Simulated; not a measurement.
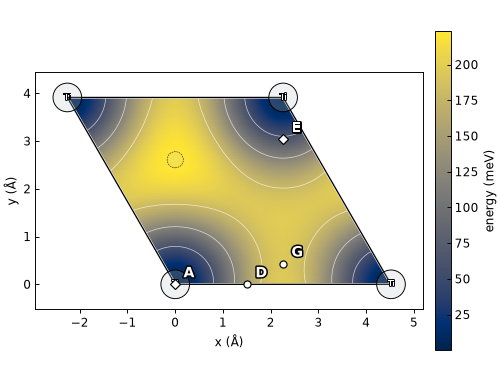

CO on a Ti(111) slab cut from the Im-3m phase, its upper half relaxed before the scan (6 atoms of substrate and one adsorbate in a 1 × 1 cell). CO (O end down) is moved over the surface cell at a fixed height above a rigid substrate; the origin of the map has the adsorbate above Ti6; the height is held at 2.70 Å. Places are given modulo a cell vector. The map is drawn in real space over the plane of the surface. The grid has 9 × 9 points; 19 points were computed and 62 follow by symmetry. Energies are in meV, from the lowest grid point. With one adsorbate in each 1 × 1 cell, its nearest image is 4.5 Å away, so neighbouring adsorbates interact. At a fixed height the lowest place need not be the adsorption site. The runs have no spin polarisation; a magnetic state may lie lower. The calculation used DFT PBE+D3(BJ), scalar-relativistic, plane waves, PAW. Settings: cutoff 420 eV, k-mesh 6×6×1, gaussian smearing 0.1 eV, no spin polarisation.

Drawn: a smooth colour map with a few white contour lines, labelled circles for the atoms of the top layer and small ones for the second layer, the outline of one cell of the plane, lettered points. Between grid points the surface is interpolated.

### Is E the lowest point of the computed grid?

No. E lies 67 meV above the lowest grid point, which is at the top site over a surface Ti atom, (0/9, 0/9) of the cell vectors.

### What kind of point is each of A, D, E, G: minimum, saddle, maximum or slope?

A: minimum; D: on a slope; E: on a slope; G: saddle point. (In these two coordinates alone; a stationary point may lie a little off the grid point.)

### Rank the lettered points by energy, lowest first.

A (0 meV), E (67 meV), D (154 meV), G (194 meV).

PAW datasets: the set soft_1.

Time and hardware: the run behind this (8 atoms in its input) needed 6.6 min (wall time) on one thread of AMD EPYC 9R45 (Zen 5). Command: `dft run input.yaml --threads 1 --pin off --max-ram 3072MiB --backend cpu --events-out ev --progress --plain --runs-dir out`. The host was shared, so the time is rough. The program was a development build.
